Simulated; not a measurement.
System: SrHfO₃, space group I4/mcm (No. 140).

Structure:
```xyz
10
Lattice="-2.8572 2.8572 4.1356 2.8572 -2.8572 4.1356 2.8572 2.8572 -4.1356" Properties=species:S:1:pos:R:3 pbc="T T T"
Sr    2.8572    0.0000    2.0678
Sr    0.0000    2.8572    2.0678
Hf    0.0000    0.0000    4.1356
Hf    0.0000    0.0000    0.0000
O     1.1005    3.9577    0.0000
O     1.7567    1.1005    0.0000
O     1.1005    1.7567    4.1356
O     1.7567   -1.1005    4.1356
O     0.0000    0.0000    6.2034
O     0.0000    0.0000    2.0678
```

Method: Born effective charges by linear response at the zone centre, in units of the proton charge, Cartesian axes of the given cell; DFT, PBEsol, plane waves, PAW. Level: PBEsol, no spin polarisation.

```json
{"setting": "periodic directions", "value": "3"}
{"setting": "potentials", "value": "PAW"}
{"setting": "wave cutoff", "value": "420 eV"}
{"setting": "k mesh", "value": "6×6×6"}
```

Predict the mean Born effective charge of each atom. The cases: Sr 1; Sr 2; Hf 1; Hf 2; O 1; O 2; O 3; O 4; O 5; O 6.

Hf 1 and Hf 2 share the largest size, 5.70 e, and the charges add up to 0.00 e. O 5 and O 6 are equally anisotropic; for O 5: its diagonal components run from −4.58 to −1.81 e.

```json
{"atom": "Sr 1", "mean Born effective charge (e)": "2.53", "Born charge xx (e)": "2.424", "Born charge zz (e)": "2.743"}
{"atom": "Sr 2", "mean Born effective charge (e)": "2.53", "Born charge xx (e)": "2.424", "Born charge zz (e)": "2.743"}
{"atom": "Hf 1", "mean Born effective charge (e)": "5.70", "Born charge xx (e)": "5.668", "Born charge zz (e)": "5.751"}
{"atom": "Hf 2", "mean Born effective charge (e)": "5.70", "Born charge xx (e)": "5.668", "Born charge zz (e)": "5.751"}
{"atom": "O 1", "mean Born effective charge (e)": "-2.75", "Born charge xx (e)": "-3.140", "Born charge zz (e)": "-1.958"}
{"atom": "O 2", "mean Born effective charge (e)": "-2.75", "Born charge xx (e)": "-3.140", "Born charge zz (e)": "-1.958"}
{"atom": "O 3", "mean Born effective charge (e)": "-2.75", "Born charge xx (e)": "-3.140", "Born charge zz (e)": "-1.958"}
{"atom": "O 4", "mean Born effective charge (e)": "-2.75", "Born charge xx (e)": "-3.140", "Born charge zz (e)": "-1.958"}
{"atom": "O 5", "mean Born effective charge (e)": "-2.73", "Born charge xx (e)": "-1.811", "Born charge zz (e)": "-4.578"}
{"atom": "O 6", "mean Born effective charge (e)": "-2.73", "Born charge xx (e)": "-1.811", "Born charge zz (e)": "-4.578"}
```

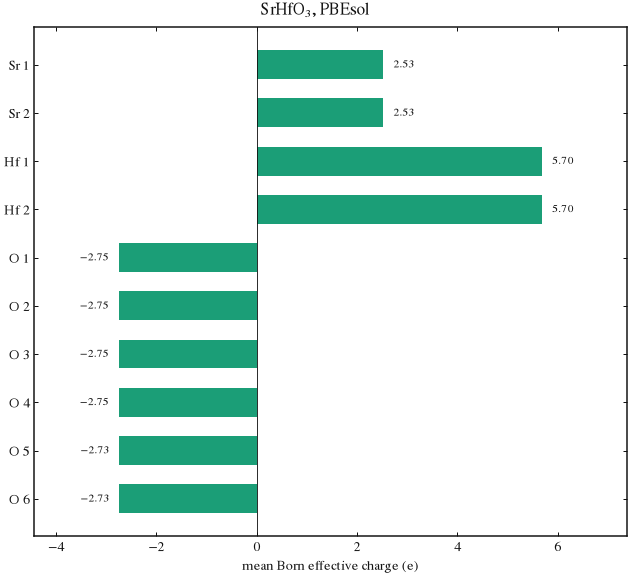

Cost: the PBEsol phonon run behind this took 15 min on 4 threads of Intel Xeon at 2.5 GHz (Skylake/Cascade Lake), with a peak memory of 3.8 GiB. The command was `dft run input.yaml --threads 4 --pin off --max-ram 6451MiB --backend cpu --events-out ev --progress --plain --runs-dir out`. The host was shared with other jobs. The program was a development build.
